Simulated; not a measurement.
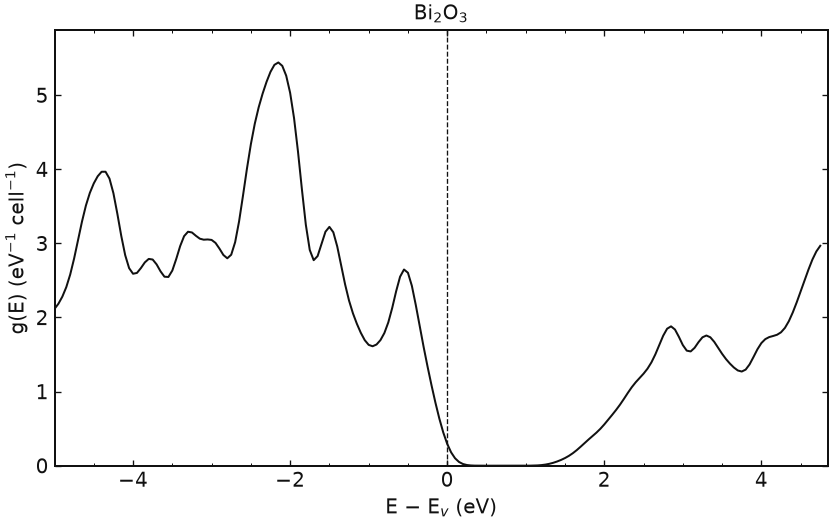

Density of states. Energies are counted from the top of the valence band. The curve is built from the levels of the k mesh with Gaussians 0.3 eV wide, which also blur the band edges.

Calculation on Bi₂O₃, space group C2/m (No. 12), 5 atoms in the cell, uniaxial (y) strain −2.0%.

DFT, r2SCAN, plane waves, PAW, no spin polarisation, 12×12×4 k mesh.

Q: Metal or insulator, going by the density of states?

A: There is a gap; over the k points computed it is 1.36 eV (indirect; the smallest direct gap is 1.87 eV).

Q: Where is the tallest peak of the filled states in the window?

A: Within the window shown, the tallest peak of the filled states lies 2.1 eV under the valence-band top, at about 5.4 states per eV and cell.

Spin-orbit coupling is left out, which matters for Bi.

Run time: the r2SCAN single point behind this (5 atoms in its input) took 18 s of wall time on 4 threads of Arm Neoverse V1. The host was shared with other jobs. The program was a development build.
